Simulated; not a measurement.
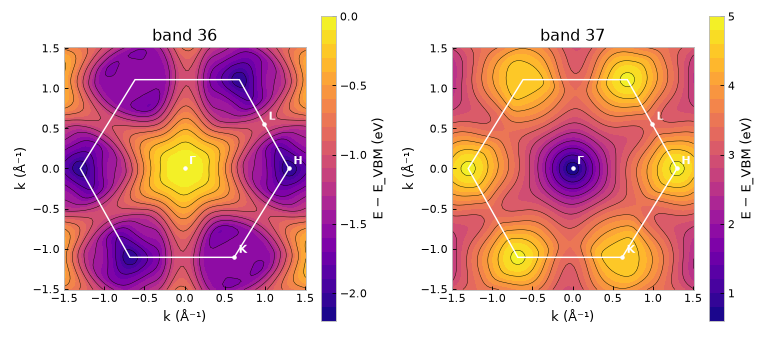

Two bands of InGa3N4 in space group P3m1 over the plane through Γ, H and L: the highest mostly filled and the lowest mostly empty one.

The calculation used DFT PBE, scalar-relativistic, plane waves, PAW; levels and slopes on a dense k mesh at the converged density. No spin polarisation. Mesh 30×30×8, interpolated with the band slopes. Cell and positions as given, without relaxation. The cell comes from a database of computed structures, not from a measurement.

> Give both levels and their distance at the named points.

```json
{"point": "Γ", "lower band (eV)": "0.00", "upper band (eV)": "0.59", "distance (eV)": "0.59"}
{"point": "K", "lower band (eV)": "−1.53", "upper band (eV)": "4.57", "distance (eV)": "6.09"}
{"point": "H", "lower band (eV)": "−2.15", "upper band (eV)": "4.89", "distance (eV)": "7.04"}
{"point": "L", "lower band (eV)": "−1.07", "upper band (eV)": "3.33", "distance (eV)": "4.40"}
```

> Where are the band edges of the whole zone?

The valence band has one maximum at Γ, two bands meeting there, with masses of 0.12 and 1.96 mₑ along x, 0.12 and 1.96 mₑ along y and 7.31 mₑ along z; the conduction band has one minimum at Γ, mass 0.096 mₑ in all directions. The gap is direct, 0.59 eV at this level of theory, which underestimates gaps and can reorder valleys that lie close.

Spin-orbit coupling, left out here, can change the gap, its kind, the place of the band edges and the masses, since the compound holds In.

Time and hardware: the run behind this (8 atoms in its input) took 1.8 min of wall time on 2 threads of Intel Xeon Platinum 8488C (Sapphire Rapids), with a peak memory of 1.5 GiB. Command: `dft run input.yaml --threads 2 --pin off --max-ram 5120MiB --backend cpu --events-out ev --progress --plain --runs-dir out`. The host was shared, and the program was a development build.
